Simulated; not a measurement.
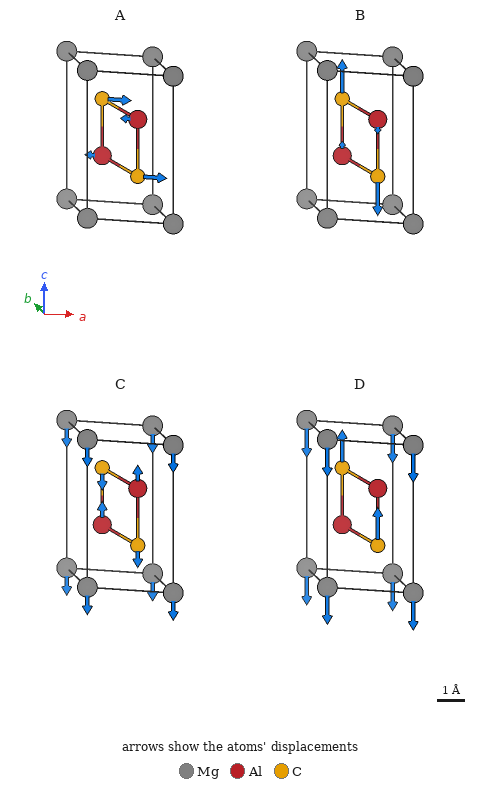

Four optical modes of crystalline MgAl$_{2}$C$_{2}$ relaxed at 8 GPa at the zone centre, in no order (one member of each degenerate set). The blue arrows are the displacements of the atoms (eigenvector over the root of the mass), of arbitrary overall length and sign. Style: ball-and-stick. Shown: the cell of the calculation, slightly off an axis. Only the shorter bonds are drawn.

These are results of an electronic-structure code, DFT PBEsol, scalar-relativistic, plane waves, PAW, not measurements. (plane-wave cutoff 420 eV; k-point mesh 12 × 12 × 6; occupations fixed; target pressure 8 GPa; no spin polarisation)

Frequencies are those without the non-analytic (LO–TO) term.

**Order them from the lowest to the highest frequency (imaginary ones first).**

D (334 cm⁻¹), C (501 cm⁻¹), B (594 cm⁻¹), A (687 cm⁻¹). D, A₂u: The Al atoms hardly move; the C sublattice moves against the Mg sublattice, along c; the kinetic energy is shared as C 54 %, Mg 46 %. C, A₂u: The Mg and C sublattices move against the Al sublattice, along c; the kinetic energy is shared as Al 47 %, Mg 31 %, C 22 %. B, A₁g: The Mg atoms stay at rest; all motion is along c; atoms of one kind move against one another, with no net shift of any sublattice; the kinetic energy is shared as C 90 %, Al 10 %. A, E_u: The Mg atoms stay at rest; the C sublattice moves against the Al sublattice, along a; it stretches the shortest Al–C bonds (1.98 Å); the kinetic energy is shared as C 69 %, Al 31 %.

The PBEsol phonon run behind this took 5.4 min of wall time on one thread of Arm Neoverse V1, with a peak memory of 1.4 GiB. Command: `dft run input.yaml --threads 1 --pin off --max-ram 3072MiB --backend cpu --events-out ev --progress --plain --runs-dir out`. The host was shared, and the program was a development build.
